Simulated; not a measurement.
**From TiN to YN**

System: TiN (Fm-3m, 2 atoms in the cell).
Method of run 1: DFT PBE, scalar-relativistic, plane waves, PAW, no spin polarisation.
System of run 2: YN (Fm-3m, 2 atoms in the cell).

On run 1: The structure was made by swapping elements on the sites of another compound; it need not be a known phase. On run 2: The structure was made by swapping elements on the sites of another compound; it need not be a known phase. It belongs to a series of runs on one base structure; here: Zr -> Y on all its sites, cell and atoms relaxed. Text and figures count atoms from 1; the logs count them from 0 in places.

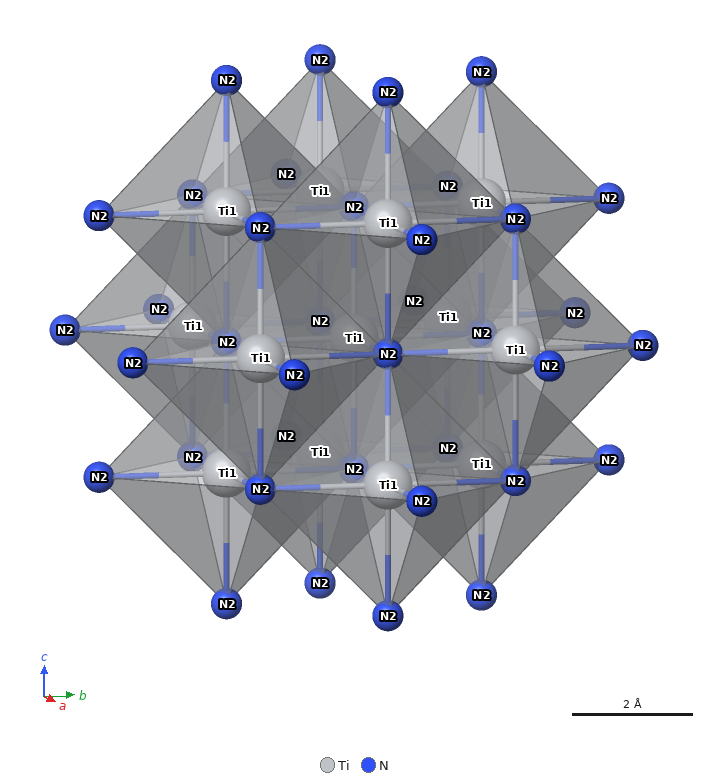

**Figure 1.** The input geometry (polyhedral view of the cell 4 times as large as that of the calculation, set on its symmetry axes, seen slightly off an axis; polyhedra are completed across the faces of the cell; atoms are numbered from 1 in the order of the input).

Input file, run 1:
```yaml
crystal:
  lattice:
    - [0.0, 2.2036833895, 2.2036833895]
    - [2.2036833895, 0.0, 2.2036833895]
    - [2.2036833895, 2.2036833895, 0.0]
  atoms:
    - { symbol: Ti, position: [0.5, 0.5, 0.5] }
    - { symbol: "N", position: [0.0, 0.0, 0.0] }
basis:
  ecutwfc: 420
kpoints:
  mp_grid: { grid: [8, 8, 8] }
hamiltonian:
  xc: pbe
scf:
  occupations: { method: gaussian, width: 0.1 }
output:
  forces: true
  stress: true
  eigenvalues: true
relax:
  adjacent_minimum: "off"
  f_tol: 0.05
  max_steps: 60
  cell: { stress_tol: 0.5 }
```

Launched with:
```bash
dft run input.yaml --threads 1 --pin off --max-ram 2560MiB --backend cpu --events-out ev --progress --plain --runs-dir out
```

Hardware: 1 thread of AMD EPYC (Zen 3), 32 GiB of memory available, shared host.

Output, shortened to warnings, some set-up lines, iterations and results (run 1):
```
Basis set: ecut = 420 eV, 411 PW (Γ), exchange–correlation on 48×48×48 points (8 copies of the dense FFT grid, shifted against one another)
Symmetry: 48 space group operations
k-points: 29 of 512
Initial density: superposition of atomic densities (neutral atoms: chi_scale 0, normalization atom), corrected by the library's trained network
[...]
SCF iter   1: F=—  HF=-2886.913650 eV  |F-HF|=—  |Δ(HF+E_count)|=         —  Δρ=1.71e-3  dr2=4.29e-4  ethr=1.77e-3  ⟨swp⟩=4.2  Hψ=1797  notcnv=0
SCF iter   2: F=—  HF=-2886.913044 eV  |F-HF|=—  |Δ(HF+E_count)|=   6.06e-4  Δρ=9.46e-4  dr2=1.35e-4  ethr=2.52e-6  ⟨swp⟩=1.7  Hψ=660  notcnv=0
SCF iter   3: F=—  HF=-2886.913070 eV  |F-HF|=—  |Δ(HF+E_count)|=   2.63e-5  Δρ=1.86e-4  dr2=8.13e-6  ethr=7.93e-7  ⟨swp⟩=2.5  Hψ=514  notcnv=0
SCF iter   4: F=—  HF=-2886.913075 eV  |F-HF|=—  |Δ(HF+E_count)|=   4.37e-6  Δρ=5.10e-5  dr2=6.46e-7  ethr=4.78e-8  ⟨swp⟩=1.9  Hψ=409  notcnv=0
SCF iter   5: F=-2886.913074 eV  HF=-2886.913074 eV  |F-HF|=2.13e-8  |Δ(HF+E_count)|=   8.64e-8  Δρ=1.58e-5  dr2=3.82e-8  ethr=3.80e-9  ⟨swp⟩=2.9  Hψ=617  notcnv=0
[... 22 lines ...]
SCF iter   4: F=-2887.098949 eV  HF=-2887.098949 eV  |F-HF|=1.16e-9  |Δ(HF+E_count)|=   4.83e-8  Δρ=5.29e-6  dr2=1.57e-9  ethr=1.62e-10  ⟨swp⟩=2.0  Hψ=595  notcnv=0
SCF iter   5: F=-2887.098949 eV  HF=-2887.098949 eV  |F-HF|=1.77e-11  |Δ(HF+E_count)|=   1.42e-9  Δρ=6.78e-7  dr2=6.20e-11  ethr=9.24e-12  ⟨swp⟩=2.0  Hψ=514  notcnv=0
SCF iter   6: F=-2887.098949 eV  HF=-2887.098949 eV  |F-HF|=0.00e0  |Δ(HF+E_count)|=  1.41e-11  Δρ=5.27e-8  dr2=2.32e-13  ethr=1.00e-12  ⟨swp⟩=2.0  Hψ=1069  notcnv=0
SCF 4 converged in 6 iterations: F = -2887.098949 eV  dr2 = 2.32e-13
relax step   4: F+E_penalty+E_count = -2887.09894872 eV  Δ(F+E_penalty+E_count) = +4.007e-3 eV  max|allowed force component| = 6.804e-30 eV/Å  Δτ_max = 0.0000 Å  P = +0.020 …
basis re-selected at this cell: Δ(F+E_penalty+E_count) = +4.007e-3 eV, ΔP = -0.322 GPa vs the last step (what re-selecting the basis moved, of the pressure what is left beyond the Pulay correction that the steps carried, after the strain that the cell walked since its last selection, with what the …
SCF converged after 6 iterations
Free energy (F): -2887.098949 eV
Harris-Foulkes:  -2887.098949 eV  (|F-HF|=0.00e0)
Internal energy: -2887.090345 eV  (E = F + TS)
E sigma→0 (E₀):  -2887.094647 eV
Entropy (-TS):   -0.008603 eV (-4.302 meV/atom)
Fermi energy:    17.072397 eV
--- Per-component energies (eV) ---
  E_band       = -93.202732
  E_kinetic    = 406.311998
  E_local      = -791.148050  (includes V_loc(G=0)·N_el)
  E_nonlocal   = 51.306222
  E_hartree    = 315.175941
  E_xc         = -159.757732
  E_vxc        = -201.391948  (∫ρ·V_xc dr)
  E_paw        = -1174.014942  (= ΣΔE_a)
  E_vpaw       = -188.633064  (= ΣTr[D̂ρ^β])
  E_aug_tail   = 0.000218  (compensation charges beyond the density's cutoff)
  E_ewald      = -1534.963999
  E_smearing   = -0.008603  (= −TS)
  E_closure    = 0.000000  (closes the sum)
  Σ components = -2887.098949   (vs F -2887.098949, Δ=0.00e0)
--- Forces (eV/Å), atoms counted from 1 ---
  atom   1  Ti     0.00000000    -0.00000000     0.00000000
  atom   2  N     -0.00000000     0.00000000     0.00000000
  max |Σ_I F_I| component: 1.16e-29 eV/Å
--- Stress (GPa, compression-positive) ---
        0.020008      -0.000000      -0.000000
       -0.000000       0.020008      -0.000000
       -0.000000      -0.000000       0.020008
  P = ⅓ Tr σ = 0.0200 GPa (0.200 kbar)
--- Relaxed structure (3 steps of the walk, 3 accepted, 1 SCFs on fresh bases) ---
  F+E_penalty+E_count = -2887.09894872 eV   max|allowed force component| = 6.804e-30 eV/Å   (the final SCF, on the basis selected at the relaxed cell)
  cell:  # Å, volume = 19.1617 Å³
    - [1.2738430082238966e-35, 2.123902860610871, 2.123902860610871]
    - [2.123902860610871, -4.458450528783642e-34, 2.123902860610871]
    - [2.123902860610871, 2.123902860610871, -2.5476860164477955e-34]
  atoms:
    - { symbol: Ti, position: [0.5, 0.5, 0.5] }
    - { symbol: N, position: [2.7311233114922506e-35, -1.4565990994628304e-35, -3.277347973790639e-35] }
```

For run 2 the input was changed thus:
```diff
-    - [0.0, 2.2036833895, 2.2036833895]
-    - [2.2036833895, 0.0, 2.2036833895]
-    - [2.2036833895, 2.2036833895, 0.0]
+    - [0.0, 2.3899700215, 2.3899700215]
+    - [2.3899700215, 0.0, 2.3899700215]
+    - [2.3899700215, 2.3899700215, 0.0]
-    - { symbol: Ti, position: [0.5, 0.5, 0.5] }
+    - { symbol: "Y", position: [0.5, 0.5, 0.5] }
```

How does run 2 compare with run 1?

The total energies belong to different systems, so their difference says nothing on which is more stable or more accurate. A gap of 0.20 eV opens on the mesh, where run 1 has none. The pressure goes from 0.02 to 0.42 GPa. The volume per atom goes from 9.58 to 14.72 Å³. The SCF takes 30 iterations over all geometry steps against 24.

Output, shortened to warnings, some set-up lines, iterations and results (run 2):
```
Basis set: ecut = 420 eV, 531 PW (Γ), exchange–correlation on 48×48×48 points (8 copies of the dense FFT grid, shifted against one another)
Symmetry: 48 space group operations
k-points: 29 of 512
Initial density: superposition of atomic densities (neutral atoms: chi_scale 0, normalization atom), corrected by the library's trained network
[...]
SCF iter   1: F=—  HF=-4235.983547 eV  |F-HF|=—  |Δ(HF+E_count)|=         —  Δρ=3.61e-4  dr2=7.66e-6  ethr=1.77e-3  ⟨swp⟩=5.1  Hψ=1797  notcnv=0
SCF iter   2: F=—  HF=-4235.983746 eV  |F-HF|=—  |Δ(HF+E_count)|=   1.99e-4  Δρ=2.53e-4  dr2=6.17e-6  ethr=4.79e-8  ⟨swp⟩=3.0  Hψ=993  notcnv=0
SCF iter   3: F=—  HF=-4235.983758 eV  |F-HF|=—  |Δ(HF+E_count)|=   1.16e-5  Δρ=1.00e-4  dr2=6.88e-7  ethr=3.85e-8  ⟨swp⟩=2.8  Hψ=565  notcnv=0
SCF iter   4: F=-4235.983761 eV  HF=-4235.983761 eV  |F-HF|=2.32e-8  |Δ(HF+E_count)|=   2.86e-6  Δρ=1.08e-5  dr2=2.93e-8  ethr=4.30e-9  ⟨swp⟩=2.0  Hψ=552  notcnv=0
SCF iter   5: F=-4235.983761 eV  HF=-4235.983761 eV  |F-HF|=7.91e-9  |Δ(HF+E_count)|=   8.73e-9  Δρ=6.16e-6  dr2=9.60e-9  ethr=1.83e-10  ⟨swp⟩=2.0  Hψ=553  notcnv=0
[... 30 lines ...]
SCF iter   4: F=-4236.078993 eV  HF=-4236.078993 eV  |F-HF|=6.66e-10  |Δ(HF+E_count)|=   3.16e-7  Δρ=2.21e-6  dr2=5.06e-10  ethr=2.88e-10  ⟨swp⟩=2.0  Hψ=464  notcnv=0
SCF iter   5: F=-4236.078993 eV  HF=-4236.078993 eV  |F-HF|=1.82e-11  |Δ(HF+E_count)|=  8.19e-10  Δρ=3.63e-7  dr2=1.31e-11  ethr=3.16e-12  ⟨swp⟩=2.1  Hψ=510  notcnv=0
SCF iter   6: F=-4236.078993 eV  HF=-4236.078993 eV  |F-HF|=1.82e-12  |Δ(HF+E_count)|=  2.00e-11  Δρ=2.94e-8  dr2=8.93e-14  ethr=1.00e-12  ⟨swp⟩=2.0  Hψ=891  notcnv=0
SCF 5 converged in 6 iterations: F = -4236.078993 eV  dr2 = 8.93e-14
relax step   5: F+E_penalty+E_count = -4236.07899278 eV  Δ(F+E_penalty+E_count) = -5.817e-3 eV  max|allowed force component| = 7.593e-30 eV/Å  Δτ_max = 0.0000 Å  P = +0.418 …
basis re-selected at this cell: Δ(F+E_penalty+E_count) = -5.817e-3 eV, ΔP = +0.293 GPa vs the last step (what re-selecting the basis moved, of the pressure what is left beyond the Pulay correction that the steps carried, after the strain that the cell walked since its last selection, with what the …
SCF converged after 6 iterations
Free energy (F): -4236.078993 eV
Harris-Foulkes:  -4236.078993 eV  (|F-HF|=1.82e-12)
Internal energy: -4236.078758 eV  (E = F + TS)
E sigma→0 (E₀):  -4236.078876 eV
Entropy (-TS):   -0.000234 eV (-0.117 meV/atom)
Fermi energy:    11.962896 eV
--- Per-component energies (eV) ---
  E_band       = -51.921051
  E_kinetic    = 436.979631
  E_local      = -608.159049  (includes V_loc(G=0)·N_el)
  E_nonlocal   = 94.714391
  E_hartree    = 187.289571
  E_xc         = -235.584868
  E_vxc        = -278.320394  (∫ρ·V_xc dr)
  E_paw        = -2952.098002  (= ΣΔE_a)
  E_vpaw       = -71.714869  (= ΣTr[D̂ρ^β])
  E_aug_tail   = 0.000096  (compensation charges beyond the density's cutoff)
  E_ewald      = -1159.220528
  E_smearing   = -0.000234  (= −TS)
  E_closure    = 0.000000  (closes the sum)
  Σ components = -4236.078993   (vs F -4236.078993, Δ=0.00e0)
--- Forces (eV/Å), atoms counted from 1 ---
  atom   1  Y      0.00000000    -0.00000000    -0.00000000
  atom   2  N     -0.00000000     0.00000000     0.00000000
  max |Σ_I F_I| component: 1.43e-29 eV/Å
--- Stress (GPa, compression-positive) ---
        0.417714      -0.000000       0.000000
       -0.000000       0.417714       0.000000
        0.000000      -0.000000       0.417714
  P = ⅓ Tr σ = 0.4177 GPa (4.177 kbar)
--- Relaxed structure (4 steps of the walk, 4 accepted, 1 SCFs on fresh bases) ---
  F+E_penalty+E_count = -4236.07899278 eV   max|allowed force component| = 7.593e-30 eV/Å   (the final SCF, on the basis selected at the relaxed cell)
  cell:  # Å, volume = 29.4488 Å³
    - [1.203781642771583e-33, 2.4510157545499087, 2.4510157545499087]
    - [2.4510157545499087, -1.49039631962196e-33, 2.4510157545499087]
    - [2.4510157545499087, 2.4510157545499087, -3.120915370148548e-34]
  atoms:
    - { symbol: Y, position: [0.5, 0.5, 0.5] }
    - { symbol: N, position: [6.505467351920227e-36, -5.4561984241963666e-36, -8.813858992918294e-36] }
```

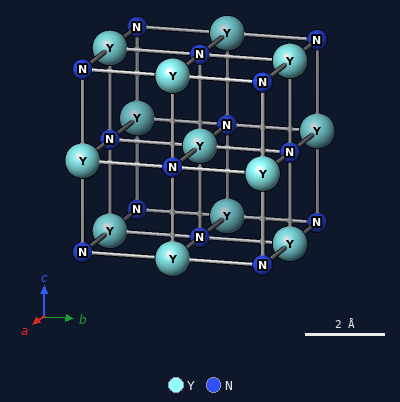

**Figure 2.** The input structure of run 2 (ball-and-stick view of the cell 4 times as large as that of the calculation, set on its symmetry axes, seen slightly off an axis).

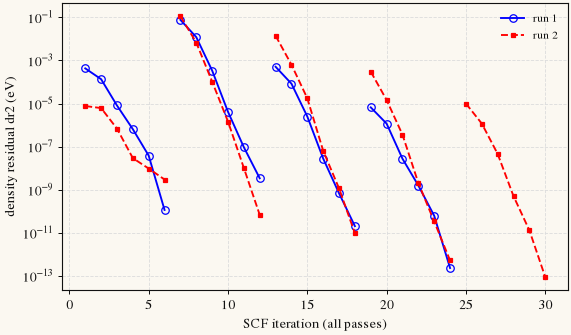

**Figure 3.** Convergence of the two runs: density residual dr2 against the SCF iteration. A break in a curve parts two SCF passes. Run 1 takes 24 iterations in all, and run 2 takes 30.

The two runs side by side:

| quantity | run 1 | run 2 |
| --- | --- | --- |
| outcome | converged | converged |
| free energy per atom (eV) | −1443.5495 | −2118.0395 |
| energy per atom, smearing taken to zero (eV) | −1443.5473 | −2118.0394 |
| gap on the mesh (eV) | 0.00 | 0.20 |
| pressure (GPa) | 0.02 | 0.42 |
| volume per atom (Å³) | 9.58 | 14.72 |
| largest force (eV/Å) | 0.000 | 0.000 |
| SCF iterations | 24 | 30 |
| irreducible k-points | 29 | 29 |
| wall time (shared host) | 2.9 s | 3.5 s |

For run 1: The cell holds an odd number of electrons but the run has no spin polarisation.
